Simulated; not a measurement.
```xyz
12
Lattice="3.1826 0.0000 0.0000 0.0000 11.1698 0.0000 0.0000 0.0000 4.9911" Properties=species:S:1:pos:R:3 pbc="T T T"
P     0.0000    4.8125    1.9095
P     1.5913   10.3975    1.9095
P     0.0000    6.3573    4.4051
P     1.5913    0.7724    4.4051
P     0.0000    3.3446    3.4913
P     1.5913    8.9295    3.4913
P     0.0000    7.8253    0.9957
P     1.5913    2.2403    0.9957
W     0.0000    1.0423    2.5001
W     1.5913    6.6272    2.5001
W     0.0000   10.1276    0.0045
W     1.5913    4.5427    0.0045
```

Space group Cmc2₁.

All numbers below come from DFT r2SCAN, scalar-relativistic, plane waves, PAW.

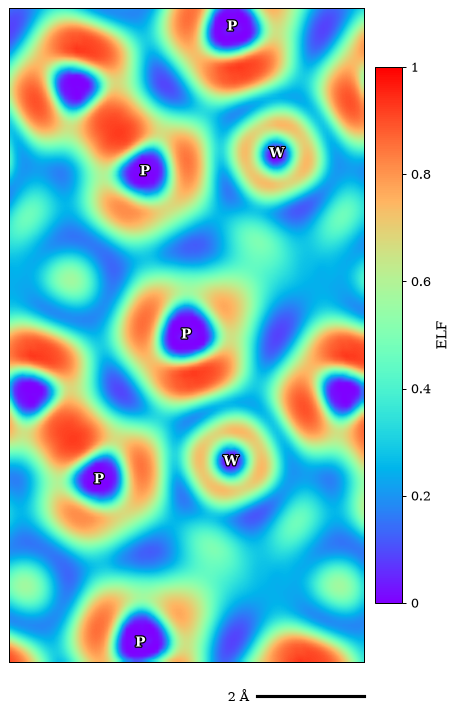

P2W. Electron localisation function on the (111) plane of the conventional cell.

In a PAW calculation such maps are meaningful between the atoms, not at the nuclei.

> Interpret the plot.

- Atoms in the plane: P and W.
- Atoms just off the plane (P, 0.3 Å away and W, 0.8 Å away) can leave unmarked features too.
- P–W (2.50 Å): the ELF peaks at about 0.85 in the valence shell of P, 0.8 Å from its nucleus, and is about 0.45 at the midpoint.
- The features right at W lie inside the PAW spheres, where the map follows smoothed inner orbitals and isn't to be read closely.

Timing: a run of the r2SCAN cell relaxation behind this (6 atoms in its input) took 9.8 min of wall time on one thread of Arm Neoverse V2, with a peak memory of 1 GiB. Command: `dft run input.yaml --threads 1 --pin off --max-ram 2560MiB --backend cpu --events-out ev --progress --plain --runs-dir out`. The host was shared with other jobs. The program was a development build.
